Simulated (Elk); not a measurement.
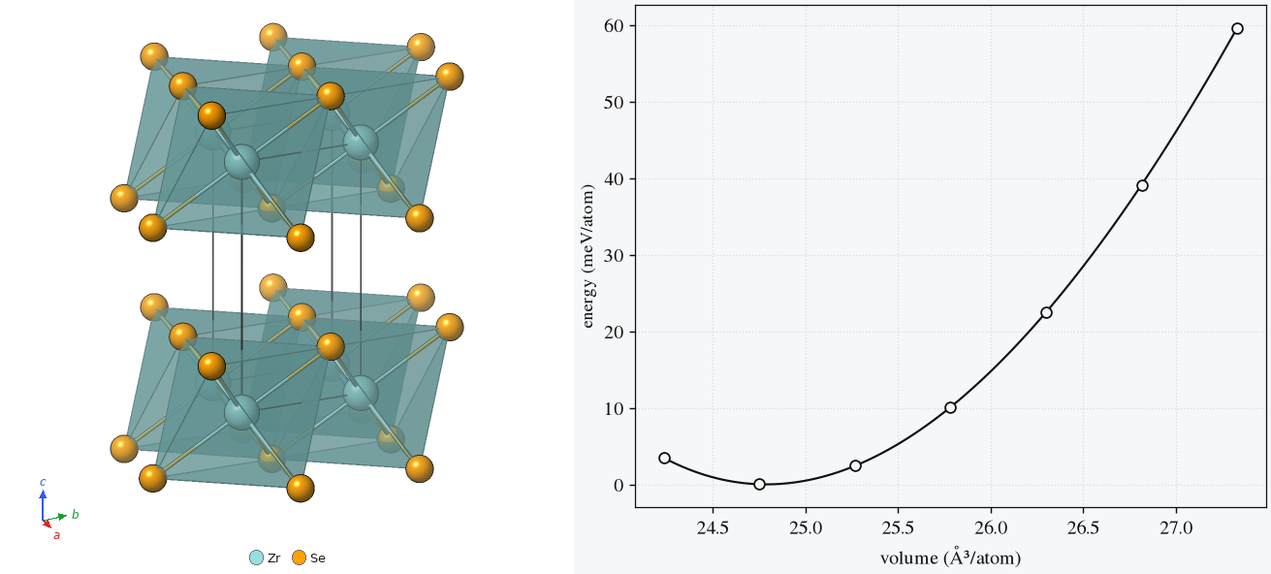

Calculation (Elk 11.2.3 (patched build)): all-electron LAPW DFT, no spin polarisation; energies at scaled volumes of the given cell, shape and fractions fixed, counted from the fit's minimum, third-order Birch-Murnaghan fit. Level: LDA.

k mesh 8×8×5; occupations Fermi–Dirac; smearing width 0.05 eV; potentials APW+lo converged; program settings rgkmax 10.

Cell as given: a = 3.798 Å, b = 3.798 Å, c = 6.192 Å, α = 90.00°, β = 90.00°, γ = 120.00°; 3 atoms.

Caption: Energy against volume for ZrSe₂, space group P-3m1 (No. 164). The conventional cell is drawn beside the plot.

A third-order Birch–Murnaghan fit gives V0 = 24.79 Å³/atom, B0 = 86.6 GPa and B′ = 4.1. The energy is 3.45 meV/atom at volume 24.24 Å³/atom and 59.59 meV/atom at 27.33 Å³/atom; the lowest computed point is at volume 24.75 Å³/atom (0.02 meV/atom).

Keep in mind: the atomic fractions, and in a volume scan the shape, are frozen while scaling, which makes layered, chain and framework solids too stiff.

The LDA equation of state behind this (3 atoms in its input) took 11 min of wall time on 4 threads of Arm Neoverse V2. The command was `OMP_NUM_THREADS=4 elk`. The host was shared with other jobs.
